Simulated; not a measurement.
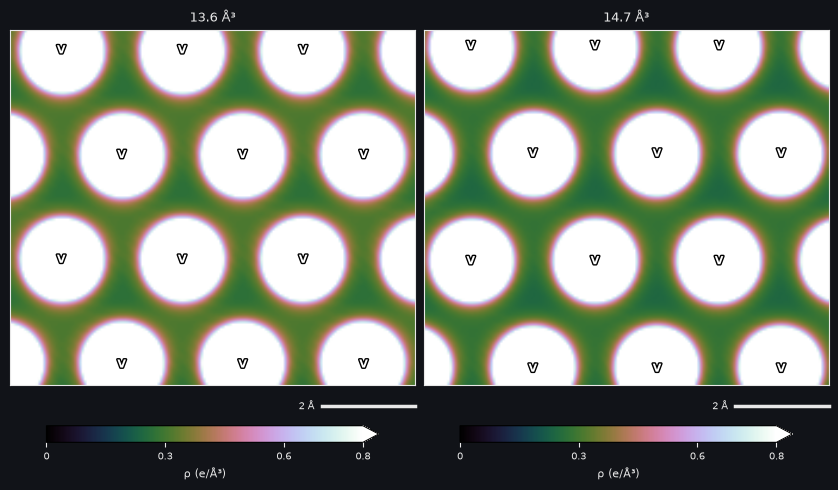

V. The valence charge density (pseudo) of cells scaled evenly to different volumes (given per atom above each panel), on the (001) plane of each (indices in the axes of the cell below), at one length scale and on one colour scale.

A structure from a database of computed crystals, not necessarily the ambient phase; the program warned that a starting moment wasn't kept; spin-polarised, but the moments vanished.

These are results of an electronic-structure code, Kohn-Sham DFT of a periodic cell, PBEsol, JTH PAW, not measurements.

In a PAW calculation such maps are meaningful between the atoms, not at the nuclei.

The largest cell:

```xyz
2
Lattice="2.6554 0.0000 0.0000 -1.3277 2.2996 0.0000 0.0000 0.0000 4.8160" Properties=species:S:1:pos:R:3 pbc="T T T"
V     0.0000    1.5331    1.2040
V     1.3277    0.7665    3.6120
```

| volume (Å³/atom) | V–V contact in the plane (Å) | ρ at its midpoint (e/Å³) | pressure (GPa) | 
| --- | --- | --- | --- |
| 13.59 | 2.587 | 0.311 | −3.1 | 
| 13.87 | 2.604 | ? | ? | 
| 14.70 | 2.655 | 0.282 | −14.8 | 

What values belong in the row with question marks?

Over the known rows ln ρ falls by 1.44 per Å of V–V distance (the line through the two), which gives 0.303 e/Å³ at 2.604 Å; the calculation gives 0.304 e/Å³. For the pressure, a straight line in volume between the neighbouring rows gives −6.1 GPa; the calculation gives −6.5, lower because pressure rises ever faster on compression.

Run times: 3 timed runs behind this (PBEsol single point; inputs of 2 atoms) took 17 to 18 s of wall time each, on 2 threads of Arm Neoverse V2. Launch command: `dft run input.yaml --threads 2 --pin off --max-ram 5632MiB --backend cpu --events-out ev --progress --plain --runs-dir out`. The hosts were shared, so the times are rough. The program was a development build.
